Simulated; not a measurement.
## LiB₁₂N₁₂: single-point calculation (part 2 of 3)

LiB₁₂N₁₂ (slab, 25 atoms in the cell); DFT PBE+D3(BJ), scalar-relativistic, plane waves, PAW, spin-polarised; cutoff 420 eV, 6×6×1 k-mesh, Gaussian smearing of 0.05 eV, collinear spins. The structure derives from an entry of the Crystallography Open Database. It belongs to a series of runs on one base structure; here: Li lifted by +0.70 A from its best place.

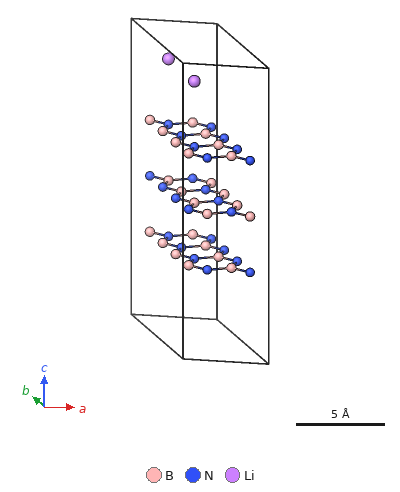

Figure 1. The input geometry (ball-and-stick view of the 1 × 2 repeat of the cell, with the vacuum cut short, seen slightly off an axis). An atom can appear more than once, as a periodic image.

The program's output, continued
```
SCF iter   1: F=—  HF=-6737.112114 eV  |F-HF|=—  |Δ(HF+E_count)|=         —  Δρ=5.50e-2 (↑5.50e-2 ↓5.45e-2)  dr2=7.75e1  dr2_m=1.78e0  M=0.005 μB ∫|m|=0.027 μB  β_m=0.30  ethr=3.10e-3  p=-0.000 e·Å  D=-1.81e-7 V/Å  ΔV_dip=0.00 eV  dr2_dipole=7.76e0  V_vac-E_F(+/−)=5.02/5.02 eV  ⟨swp⟩=9.6  Hψ=6193  notcnv=0  defer=84
efield: sawtooth ramp at fractional position 0.0166 (placed from the atoms, in the widest stretch of the axis that holds none; the zero of the levels goes with the place), width 0.0400; the density the first Hamiltonian is built on has a dipole p = -0.000 e·Å; the dipole correction subtracts the counter field D = -1.81e-7 V/Å, which shifts the + side's vacuum level by +0.00 eV against the − side's; the planar-averaged density in the ramp window peaks in size at 4.9e-7 e/Å³
preconditioner: auto → LDOS  [metal: Δε(μ)=0.015 eV  Ē_g=13.944 eV  σ=0.050 eV  W_gap=0.16  n_scr=82 (ndim 8)  ℏωp=13.4 eV  f_vac=0.500  D(μ)=11.04/eV (n_scr^D=68)]
spin=Collinear: LDOS preconditioning applied to the charge; magnetization (m = ρ↑ − ρ↓) channel mixes plain (no charge-response kernel on spin).
SCF iter   2: F=—  HF=-6720.598279 eV  |F-HF|=—  |Δ(HF+E_count)|=    1.65e1  Δρ=2.91e-2 (↑2.91e-2 ↓2.90e-2)  dr2=1.65e1  dr2_m=8.81e-1  M=0.056 μB ∫|m|=0.072 μB  β_m=0.30  ethr=3.10e-3  p=0.778 e·Å  D=2.53e-1 V/Å  ΔV_dip=-6.47 eV  dr2_dipole=6.88e-1  V_vac-E_F(+/−)=1.68/8.15 eV  ⟨swp⟩=9.7  Hψ=3987  notcnv=0  defer=247  κ⁻¹=1.0e0(r=1)
preconditioner: auto → Resta (q_TF=auto, 2.045 Å⁻¹)  ε∞=2.1  [insulator: Δε(μ)=0.206 eV  Ē_g=14.801 eV  σ=0.050 eV  W_gap=0.67  n_scr=82 (ndim 8)  ℏωp=15.5 eV  f_vac=0.523  D(μ)=1.71/eV (n_scr^D=6)  ε∞_Penn≈2.1  vacuum switching on, ρ_ref=1.6e-2 e/Å³]
spin=Collinear: Resta preconditioning applied to the charge; magnetization (m = ρ↑ − ρ↓) channel mixes plain (no charge-response kernel on spin).
SCF iter   3: F=—  HF=-6716.576478 eV  |F-HF|=—  |Δ(HF+E_count)|=    4.02e0  Δρ=1.78e-2 (↑1.78e-2 ↓1.78e-2)  dr2=4.56e0  dr2_m=4.40e-1  M=0.056 μB ∫|m|=0.064 μB  β_m=0.30  ethr=3.10e-3  p=0.201 e·Å  D=6.52e-2 V/Å  ΔV_dip=-1.67 eV  dr2_dipole=6.56e-2  V_vac-E_F(+/−)=3.03/4.70 eV  ⟨swp⟩=4.6  Hψ=2133  notcnv=0  defer=268  κ⁻¹=9.1e-2(r=2)
SCF iter   4: F=—  HF=-6715.562391 eV  |F-HF|=—  |Δ(HF+E_count)|=    1.01e0  Δρ=1.03e-2 (↑1.02e-2 ↓1.03e-2)  dr2=8.68e-1  dr2_m=2.20e-1  M=0.056 μB ∫|m|=0.062 μB  β_m=0.30  ethr=3.10e-3  p=-0.143 e·Å  D=-4.65e-2 V/Å  ΔV_dip=1.19 eV  dr2_dipole=1.85e-2  V_vac-E_F(+/−)=3.84/2.65 eV  ⟨swp⟩=5.1  Hψ=2002  notcnv=0  defer=257  κ⁻¹=4.4e-3(r=3)
SCF iter   5: F=—  HF=-6715.500488 eV  |F-HF|=—  |Δ(HF+E_count)|=   6.19e-2  Δρ=4.98e-3 (↑4.97e-3 ↓4.98e-3)  dr2=5.02e-2  dr2_m=1.10e-1  M=0.056 μB ∫|m|=0.058 μB  β_m=0.30  ethr=8.77e-4  p=-0.091 e·Å  D=-2.95e-2 V/Å  ΔV_dip=0.76 eV  dr2_dipole=4.37e-3  V_vac-E_F(+/−)=3.41/2.65 eV  ⟨swp⟩=4.3  Hψ=1825  notcnv=0  defer=264  κ⁻¹=4.7e-4(r=4)
SCF iter   6: F=—  HF=-6715.542941 eV  |F-HF|=—  |Δ(HF+E_count)|=   4.25e-2  Δρ=3.43e-3 (↑3.43e-3 ↓3.43e-3)  dr2=1.58e-2  dr2_m=5.48e-2  M=0.055 μB ∫|m|=0.056 μB  β_m=0.41  ethr=5.07e-5  p=-0.058 e·Å  D=-1.88e-2 V/Å  ΔV_dip=0.48 eV  dr2_dipole=6.96e-4  V_vac-E_F(+/−)=3.27/2.78 eV  ⟨swp⟩=3.6  Hψ=1812  notcnv=0  defer=263
Mixer restart at iter 6: flushing history
spin-set hold released at iteration 6 (site moments contracting): the magnetisation degrees of freedom join the quasi-Newton model from the next iteration; the mixer history was flushed
SCF iter   7: F=—  HF=-6715.559973 eV  |F-HF|=—  |Δ(HF+E_count)|=   1.70e-2  Δρ=2.09e-3 (↑2.09e-3 ↓2.09e-3)  dr2=8.18e-3  dr2_m=1.96e-2  M=0.055 μB ∫|m|=0.055 μB  β_m=0.59  ethr=1.60e-5  p=-0.047 e·Å  D=-1.53e-2 V/Å  ΔV_dip=0.39 eV  dr2_dipole=2.34e-4  V_vac-E_F(+/−)=3.25/2.86 eV  ⟨swp⟩=2.2  Hψ=1600  notcnv=0  defer=261
density mixer auto → msr1: gapped (density of states about μ 0.13 of a free-electron gas's, 82 screened modes)
SCF iter   8: F=—  HF=-6715.576334 eV  |F-HF|=—  |Δ(HF+E_count)|=   1.64e-2  Δρ=2.64e-4 (↑2.64e-4 ↓2.64e-4)  dr2=2.47e-4  dr2_m=3.02e-4  M=0.046 μB ∫|m|=0.047 μB  β_m=0.80  ethr=8.26e-6  p=-0.031 e·Å  D=-1.02e-2 V/Å  ΔV_dip=0.26 eV  dr2_dipole=3.23e-6  V_vac-E_F(+/−)=3.22/2.96 eV  ⟨swp⟩=2.8  Hψ=1604  notcnv=0  defer=264
SCF iter   9: F=—  HF=-6715.577500 eV  |F-HF|=—  |Δ(HF+E_count)|=   1.17e-3  Δρ=5.75e-5 (↑5.75e-5 ↓5.69e-5)  dr2=7.83e-5  dr2_m=6.80e-7  M=0.044 μB ∫|m|=0.044 μB  β_m=0.68  ethr=2.49e-7  p=-0.027 e·Å  D=-8.70e-3 V/Å  ΔV_dip=0.22 eV  dr2_dipole=1.39e-5  V_vac-E_F(+/−)=3.21/2.98 eV  ⟨swp⟩=2.4  Hψ=1655  notcnv=0  defer=259
SCF iter  10: F=—  HF=-6715.577346 eV  |F-HF|=—  |Δ(HF+E_count)|=   1.53e-4  Δρ=1.36e-5 (↑1.34e-5 ↓1.36e-5)  dr2=4.72e-6  dr2_m=2.69e-8  M=0.043 μB ∫|m|=0.043 μB  β_m=0.64  ethr=7.91e-8  p=-0.030 e·Å  D=-9.74e-3 V/Å  ΔV_dip=0.25 eV  dr2_dipole=1.99e-7  V_vac-E_F(+/−)=3.22/2.97 eV  ⟨swp⟩=2.0  Hψ=1595  notcnv=0  defer=263
SCF iter  11: F=—  HF=-6715.577348 eV  |F-HF|=—  |Δ(HF+E_count)|=   1.55e-6  Δρ=4.19e-6 (↑4.17e-6 ↓4.19e-6)  dr2=3.92e-7  dr2_m=1.17e-8  M=0.043 μB ∫|m|=0.043 μB  β_m=0.82  ethr=4.77e-9  p=-0.030 e·Å  D=-9.66e-3 V/Å  ΔV_dip=0.25 eV  dr2_dipole=1.43e-8  V_vac-E_F(+/−)=3.22/2.97 eV  ⟨swp⟩=2.0  Hψ=1459  notcnv=0  defer=263
SCF iter  12: F=—  HF=-6715.577349 eV  |F-HF|=—  |Δ(HF+E_count)|=   9.04e-7  Δρ=2.63e-6 (↑2.63e-6 ↓2.63e-6)  dr2=1.63e-7  dr2_m=3.90e-9  M=0.043 μB ∫|m|=0.043 μB  β_m=0.69  ethr=1.01e-10  p=-0.030 e·Å  D=-9.61e-3 V/Å  ΔV_dip=0.25 eV  dr2_dipole=2.28e-8  V_vac-E_F(+/−)=3.21/2.97 eV  ⟨swp⟩=33.0  Hψ=13010  notcnv=0
iter 13 did not close the SCF: its close was put off for a magnetic moment that had not settled (scf_convergence_deferred on its scf_iter line)
SCF iter  13: F=-6715.577349 eV  HF=-6715.577349 eV  |F-HF|=2.40e-8  |Δ(HF+E_count)|=   4.16e-8  Δρ=7.18e-7 (↑7.14e-7 ↓7.18e-7)  dr2=1.98e-9  dr2_m=2.27e-9  M=0.042 μB ∫|m|=0.043 μB  β_m=0.78  ethr=1.01e-10  p=-0.030 e·Å  D=-9.64e-3 V/Å  ΔV_dip=0.25 eV  dr2_dipole=2.66e-10  V_vac-E_F(+/−)=3.22/2.97 eV  ⟨swp⟩=9.2  Hψ=6554  notcnv=0
iter 14 did not close the SCF: its close was put off for a magnetic moment that had not settled (scf_convergence_deferred on its scf_iter line)
SCF iter  14: F=-6715.577349 eV  HF=-6715.577349 eV  |F-HF|=1.26e-8  |Δ(HF+E_count)|=   3.44e-8  Δρ=5.20e-7 (↑5.20e-7 ↓5.08e-7)  dr2=6.98e-10  dr2_m=1.19e-9  M=0.042 μB ∫|m|=0.042 μB  β_m=0.89  ethr=2.00e-12  p=-0.030 e·Å  D=-9.65e-3 V/Å  ΔV_dip=0.25 eV  dr2_dipole=8.65e-12  V_vac-E_F(+/−)=3.22/2.97 eV  ⟨swp⟩=6.0  Hψ=5649  notcnv=0
iter 15 did not close the SCF: its close was put off for a magnetic moment that had not settled (scf_convergence_deferred on its scf_iter line)
SCF iter  15: F=-6715.577349 eV  HF=-6715.577349 eV  |F-HF|=3.01e-9  |Δ(HF+E_count)|=   2.94e-8  Δρ=2.64e-7 (↑2.64e-7 ↓2.55e-7)  dr2=3.51e-10  dr2_m=3.01e-10  M=0.042 μB ∫|m|=0.042 μB  β_m=0.90  ethr=1.00e-12  p=-0.030 e·Å  D=-9.64e-3 V/Å  ΔV_dip=0.25 eV  dr2_dipole=1.14e-13  V_vac-E_F(+/−)=3.22/2.97 eV  ⟨swp⟩=6.2  Hψ=5418  notcnv=0
SCF iter  16: F=-6715.577349 eV  HF=-6715.577349 eV  |F-HF|=5.27e-10  |Δ(HF+E_count)|=   8.23e-9  Δρ=1.16e-7 (↑1.15e-7 ↓1.16e-7)  dr2=1.08e-10  dr2_m=5.45e-11  M=0.042 μB ∫|m|=0.042 μB  ethr=1.00e-12  p=-0.030 e·Å  D=-9.65e-3 V/Å  ΔV_dip=0.25 eV  dr2_dipole=5.36e-12  V_vac-E_F(+/−)=3.22/2.97 eV  ⟨swp⟩=6.1  Hψ=5162  notcnv=0
SCF 1 converged in 16 iterations: F = -6715.577349 eV  dr2 = 1.08e-10
  greatest PAW one-centre occupation: 1.000 electrons in one spin orbital (limit 2), on the Li atom at site 24 (counted from 0), in its partial waves of l = 0
WARN: The output density's exchange-correlation potential varies sharply where the density is thin. Do not read a vacuum level from v_tot or v_xc, or from such a field of the output density. On a cell that repeats whose density bears no net charge and no dipole along the vacuum's axis use v_es (v_loc + v_h of the components); under efield.dipole_correction with no amplitude use v_es + v_field, which holds any external_charges[].barrier, or the levels of the report's work_function block, which leave it out; under a non-zero efield.amplitude the vacuum is tilted and has no level; on a cell that repeats and bears such a dipole with no correction it is tilted too, and efield.dipole_correction with no amplitude gives each side of its ramp a level where efield: is served; in a cell that repeats whose density bears a net charge (total_charge, or a fill off its count) it is curved and has none; of a slab under crystal.periodic whose density bears no net charge use v_es, which has a level on each side, short of where the two are joined; of another it falls or rises all the way out and has none; of a slab beside external_charges read slab_vacuum_level instead, which it has where they leave it neutral. The grid or the basis barely resolves most such structure, and the values can differ between equally converged runs; as a rule a tighter scf.convergence.dr2_threshold does not remove it. Where the density itself ripples (under the LDA too) a higher basis.ecutwfc lessens it. The files hold the spikes' plane waves up to the density's cutoff. Files: v_tot_of_output_density and the like, and their columns of v_z.tsv (output.write_potential); v_xc_of_output_density and the like, and their columns of v_comp_z.tsv (output.write_potential_components). Measured: with its Gaussian average of σ = 0.25 Å subtracted twice, the exchange-correlation potential is over 0.1 eV at 582 of the grid points where the equally averaged density (valence and model cores) is under 1e-3 e/Å³, and 0.266 eV at the most among them, at an averaged density of 6.6e-8 e/Å³. The input density's (outcome.potential() and, of a run that writes arrays, v_tot and v_xc) is over 0.1 eV, so measured, at 580 points of its own thin density, 0.325 eV at the most. See output.write_potential in the manual, Limitations
SCF converged after 16 iterations
Magnetization: 0.0420 μB (49.5210 up, 49.4790 down)
Absolute magnetization: 0.0421 μB (∫|ρ↑−ρ↓|, with the PAW one-centre terms)
Spin contamination: 0.0000 ħ² per cell (⟨S²⟩ above its minimum at these occupations)
Per-site moments (μB) at R_I (Å): [(3.774205679328206e-9, 0.5969257417032661), (3.774205681842385e-9, 0.5969257417032661), (3.0342736360912095e-9, 0.5969257417032657), (3.774205687081573e-9, 0.5969257417032657), (1.03684708730306e-7, 0.5969257417032661), (1.27024658295844e-7, 0.5969257417032661), (1.0368470870551061e-7, 0.5969257417032657), (1.0368470871734727e-7, 0.5969257417032657), (5.550902071263674e-8, 0.5969257417032661), (3.1309639708237183e-8, 0.5969257417032661), (5.550902070757653e-8, 0.5969257417032657), (5.5509020722857484e-8, 0.5969257417032657), (3.0419271180881528e-6, 0.5969257417032661), (3.0419271181178066e-6, 0.5969257417032661), (2.449330135082176e-6, 0.5969257417032657), (3.0419271181051333e-6, 0.5969257417032657), (2.3509070611076273e-6, 0.5969257417032661), (2.350907061138909e-6, 0.5969257417032661), (2.1367230796355265e-6, 0.5969257417032657), (2.3509070611309156e-6, 0.5969257417032657), (7.393117489603496e-5, 0.5969257417032661), (9.830036161774985e-5, 0.5969257417032661), (7.393117489602364e-5, 0.5969257417032657), (7.393117489603352e-5, 0.5969257417032657), (0.014886476787212142, 1.5993809282024527)]
Free energy (F): -6715.577349 eV
Harris-Foulkes:  -6715.577349 eV  (|F-HF|=5.27e-10)
Internal energy: -6715.574809 eV  (E = F + TS)
E sigma→0 (E₀):  -6715.576079 eV
Entropy (-TS):   -0.002540 eV (-0.102 meV/atom)
Fermi energy:    1.318274 eV
Dipole field:    D = -0.009644 V/Å  (p = -0.029711 e·Å, saw-weighted, corrected)
Work function:   Φ+ = 3.2154 eV   Φ− = 2.9685 eV
Levels:          The Fermi level and band energies are counted from a zero that moves with the ramp; work functions are not
--- Per-component energies (eV) ---
  E_band       = -928.359367
  E_kinetic    = 2217.664787
  E_local      = -68058.415460  (includes V_loc(G=0)·N_el)
  E_nonlocal   = 660.072655
  E_hartree    = 32961.473189
  E_xc         = -1114.132857
  E_vxc        = -1382.507737  (∫ρ·V_xc dr)
  E_paw        = -2502.540983  (= ΣΔE_a)
  E_vpaw       = -286.476846  (= ΣTr[D̂ρ^β])
  E_aug_tail   = 0.001227  (compensation charges beyond the density's cutoff)
  E_efield     = 0.000143  (sawtooth field / dipole correction)
  E_vefield    = -1.642732  (∫n·V_field dr)
  E_ewald      = 29123.480974
  E_disp       = -3.178483  (pairwise vdW)
  E_smearing   = -0.002540  (= −TS)
  E_closure    = 0.000000  (closes the sum)
  Σ components = -6715.577349   (vs F -6715.577349, Δ=0.00e0)
--- Forces (eV/Å), atoms counted from 1 ---
  atom   1  B      0.00000000    -0.00001630     0.02075721
  atom   2  B     -0.00001412     0.00000815     0.02075721
  atom   3  B     -0.00000000    -0.00000000     0.02079059
  atom   4  B      0.00001412     0.00000815     0.02075721
  atom   5  N     -0.00000372    -0.00000215    -0.02877908
  atom   6  N      0.00000000     0.00000000    -0.02872748
  atom   7  N      0.00000372    -0.00000215    -0.02877908
  atom   8  N     -0.00000000     0.00000429    -0.02877908
  atom   9  B      0.00076458     0.00044143     0.00155639
  atom  10  B      0.00000000     0.00000000    -0.00145576
  atom  11  B     -0.00076458     0.00044143     0.00155639
  atom  12  B      0.00000000    -0.00088286     0.00155639
  atom  13  N     -0.00000000     0.00052323     0.00047940
  atom  14  N      0.00045313    -0.00026161     0.00047940
  atom  15  N      0.00000000    -0.00000000    -0.00100247
  atom  16  N     -0.00045313    -0.00026161     0.00047940
  atom  17  B      0.00000000    -0.07058917     0.00819431
  atom  18  B     -0.06113201     0.03529458     0.00819431
  atom  19  B      0.00000000    -0.00000000     0.03030695
  atom  20  B      0.06113201     0.03529458     0.00819431
  atom  21  N     -0.00132990    -0.00076782     0.00794000
  atom  22  N      0.00000000     0.00000000     0.08229684
  atom  23  N      0.00132990    -0.00076782     0.00794000
  atom  24  N     -0.00000000     0.00153564     0.00794000
  atom  25  Li     0.00000000     0.00000000    -0.13263404
  max |Σ_I F_I| component: 1.93e-5 eV/Å
--- Stress (GPa, compression-positive) ---
       -0.311518      -0.000000       0.000000
       -0.000000      -0.311518       0.000000
        0.000000       0.000000      -0.098824
  P = ⅓ Tr σ = -0.2406 GPa (-2.406 kbar)
--- Band table (eV; the first three rows and the last of 14) ---
  k-point 0 ↑: bands = ["-47.6397", "-19.3194", "-19.2079", "-19.1041", "-16.1713", "-16.1589", "-16.1589", "-16.1394", "-16.1245", "-16.1245", "-16.1076", "-16.1045", "-16.1045", "-10.4662", "-10.4662", "-10.4612", "-10.4399", "-10.4399", "-10.4291", "-10.4131", "-10.4131", "-10.4097", "-7.5249", "-6.8176", "-6.0135", "-5.7162", "-5.7162", "-5.7135", "-5.6888", "-5.6888", "-5.6845", "-5.6647", "-5.6647", "-5.6636", "-2.9109", "-2.9109", "-2.8943", "-2.8943", "-2.8791", "-2.8791", "-2.8727", "-2.8620", "-2.8620", "-2.4912", "-2.4682", "-2.4682", "-2.1347", "-2.1232", "-2.1232", "0.4732", "2.6648", "2.7887", "2.7887", "2.8023", "3.1810", "3.1810", "3.2079", "3.4393", "3.7671", "3.7671", "3.7824", "4.4280", "4.6467", "5.6097", "5.9471", "5.9471", "6.1585", "7.4595", "7.8986", "7.9919", "7.9991", "7.9991", "8.2014", "8.2065", "8.2065"]
  k-point 1 ↑: bands = ["-47.6397", "-19.1844", "-19.0746", "-18.9724", "-16.5521", "-16.4948", "-16.4456", "-16.2050", "-16.1991", "-16.1662", "-16.1560", "-16.1304", "-16.1273", "-10.2377", "-10.2339", "-10.2082", "-10.2012", "-10.1791", "-10.1772", "-9.8817", "-9.8477", "-9.8184", "-7.3406", "-6.6392", "-6.0718", "-6.0699", "-6.0430", "-6.0400", "-6.0173", "-6.0166", "-5.8428", "-5.5726", "-5.5452", "-5.5223", "-3.5336", "-3.4683", "-3.4521", "-3.4386", "-3.1701", "-3.1519", "-3.1355", "-3.0401", "-2.9510", "-2.9450", "-2.5508", "-2.5335", "-2.5248", "-2.1514", "-2.1438", "0.6704", "2.8703", "3.0454", "3.0551", "3.3994", "3.4160", "3.5681", "3.6655", "3.9153", "3.9297", "3.9460", "4.4353", "4.6426", "4.8644", "5.1045", "5.6246", "5.8024", "6.3736", "7.4485", "7.4956", "7.7507", "8.0136", "8.1234", "8.3625", "8.4374", "8.4616"]
```

Cost: the PBE+D3(BJ) single point behind this (25 atoms in its input) took 40 s (wall time) on 4 threads of Arm Neoverse V1, with a peak memory of 1.4 GiB. The command was `dft run input.yaml --threads 4 --pin off --max-ram 10240MiB --backend cpu --events-out ev --progress --plain --runs-dir out`. The host was shared with other jobs. The program was a development build.
